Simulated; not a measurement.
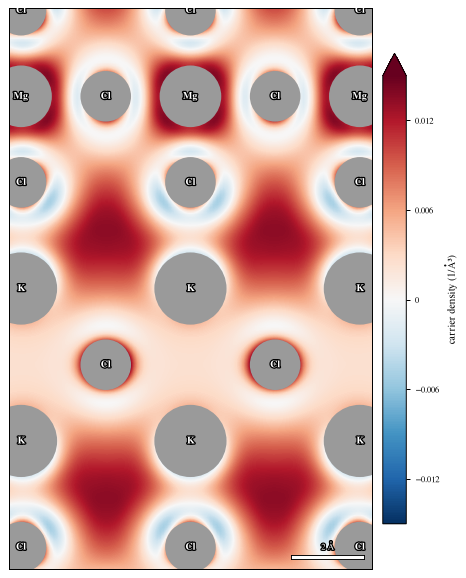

Figure 1: K$_{2}$MgCl$_{4}$. Where the extra electron sits when 0.2 electron is added to the 7-atom cell of the calculation (uniform compensating background, atoms fixed); the change of density for each carrier, counted positive where the carrier is: a map on the (010) plane of the conventional cell, with grey discs over the atomic cores. Cores are masked to 1.0 Å (K), 0.9 Å (Mg) and 0.7 Å (Cl).

Space group I4/mmm. The cell comes from a database of computed structures, not from a measurement.

All numbers below come from DFT r2SCAN, scalar-relativistic, plane waves, PAW.

In a PAW calculation such maps are meaningful between the atoms, not at the nuclei.

Describe the change of density.

Summed over atomic cells sized by the Bader volumes, the added electron divides as Cl about 75 %, K about 20 % and Mg little; these cells fill 25 % (K), under 10 % (Mg) and 75 % (Cl) of the volume, so no element is strongly preferred.
- Over the whole cell, outside the cores, it is densest at the edge of the masked core of Mg.
- The counter-flow of charge adds up to under 0.1 e for each carrier.
- These are shares of the net change, screening included; the states that take the carrier can be more concentrated.

Of two timed runs behind this (inputs of 7 atoms), the shorter needed 50 s of wall time and the longer 52 s, on 2 threads of Arm Neoverse N1. Launch command: `dft run input.yaml --threads 2 --pin off --max-ram 4096MiB --backend cpu --events-out ev --progress --plain --runs-dir out`. The hosts were shared, so the times are rough. The program was a development build.
